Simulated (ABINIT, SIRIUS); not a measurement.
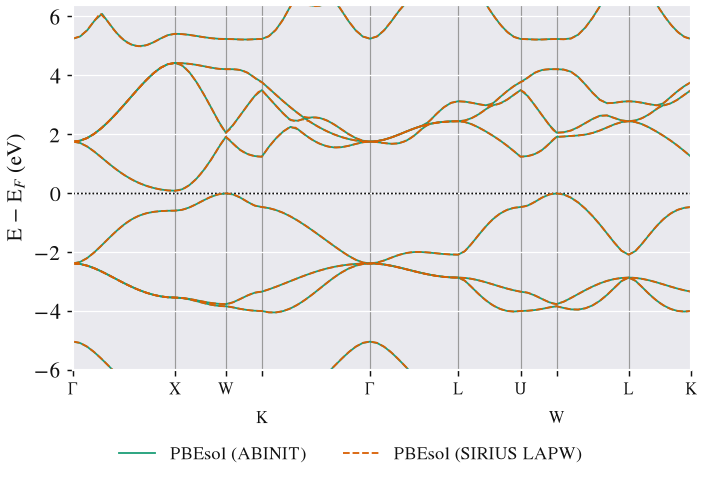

Band structures of zincblende SnS, space group F-43m (No. 216), 2 atoms in the primitive cell (cubic a = 6.530 Å), by two programs with one functional on the same cell. Each is counted from its own Fermi level.

**What changes from one program to the other?**

PBEsol (ABINIT) gives a gap of 0.09 eV along the path and PBEsol (SIRIUS LAPW) gives a gap of 0.09 eV along the path.

Settings. PBEsol (ABINIT): JTH PAW PBE v2.0, no spin polarisation, no spin-orbit coupling, 7×7×7 k mesh, 599 eV cutoff, Fermi-Dirac smearing of 0.05 eV (ABINIT). PBEsol (SIRIUS LAPW): all-electron FP-LAPW, no spin polarisation, no spin-orbit coupling, 7×7×7 k mesh, Fermi-Dirac smearing of 0.05 eV (SIRIUS).

Spin-orbit coupling is left out, which matters for Sn. LDA, GGA and most meta-GGA functionals understate gaps. The usual form of SnS is layered orthorhombic. PBEsol (ABINIT): the PAW data sets were made with another functional.

Wall times with 2 atoms in the input: PBEsol band structure in ABINIT, 1.7 min on one thread of Intel Xeon Platinum 8488C (Sapphire Rapids). Time covers all that its run computed. The hosts were shared with other jobs.
